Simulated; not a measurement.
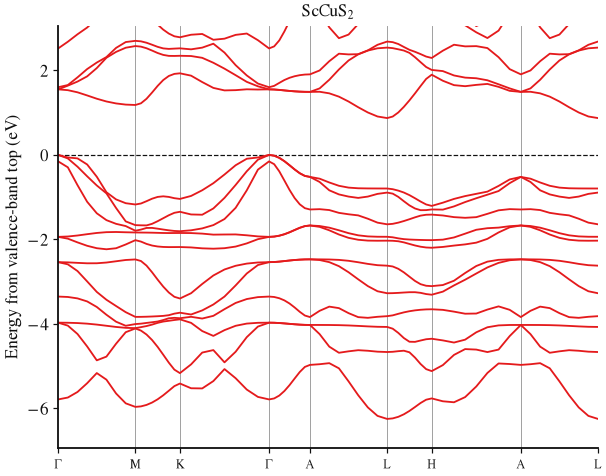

Describe the figure.

Band structure of ScCuS2, space group P3m1 (No. 156), 4 atoms in the cell. Method: DFT, PBE, PAW with the program's default frozen-core files, scalar-relativistic, no spin polarisation, 10×10×6 k mesh, Fermi-Dirac smearing of 0.05 eV. Energies are counted from the top of the valence band. The path runs straight from each named point to the next.

The bands leave a gap. The gap along this path is 0.87 eV and indirect, from the valence-band top at Γ to the conduction-band bottom at L; the smallest direct gap is 1.55 eV, at Γ. Two bands meet at the valence-band top at Γ: it is doubly degenerate (spin aside). The next level lies only 0.15 eV lower. The top valence band spans 1.2 eV and the lowest conduction band 1.1 eV. The direct gaps are 3.11 eV at H, 2.97 eV at K and 1.55 eV at Γ.

The atoms aren't at rest in this cell (largest force 0.4 eV/Å), so the relaxed material can differ.

The run behind this (4 atoms in its input) took 50 s (wall time) on one thread (processor not recorded). The program was a development build.
